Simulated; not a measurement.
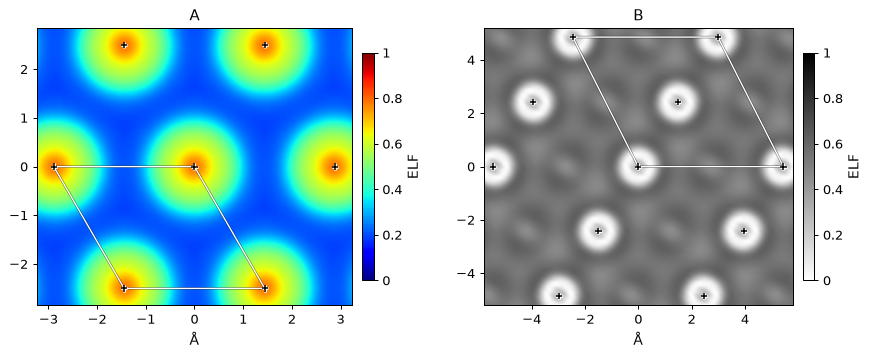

The ELF of 2 systems, each on a plane through atoms (crosses mark nuclei in the plane).

Theory: DFT PBEsol, scalar-relativistic, plane waves, PAW.

System 1: Au, the (001) plane of the conventional cell. Space group R-3m; not relaxed (largest force 0.9 eV/Å).

```xyz
6
Lattice="2.0419 0.0000 2.0419 -2.0419 2.0419 0.0000 -8.1677 -8.1677 8.1677" Properties=species:S:1:pos:R:3 pbc="T T T"
Au    0.0289    0.0289    2.0131
Au   -4.0550   -2.0130    4.0550
Au   -6.0970   -6.0970    6.0970
Au   -4.1127   -4.1128    6.1547
Au   -2.0708   -2.0708    2.0708
Au   -8.1966   -6.1547    8.1966
```

System 2: Al, the (001) plane of the calculation cell. Space group P6₃/mmc; a cell that goes back to a database of computed crystals (as listed there, or changed since), not necessarily the ambient phase.

Which map belongs to which system?

Panel A is system 1, Au: the plane holds Au. Au–Au (2.89 Å): the ELF is about 0.20 at the midpoint (no localised pair shows between them). Panel B is system 2, Al: the plane holds Al. Al–Al (2.85 Å): the ELF peaks at about 0.65 between the atoms.

Timing: of two timed runs behind this (PBEsol single point; inputs of 2 to 8 atoms), the shorter took 56 s of wall time and the longer 71 s, on 1 to 2 threads of AMD EPYC (Zen 3) or Arm Neoverse V2. The hosts were shared, so the times are rough. The program was a development build.
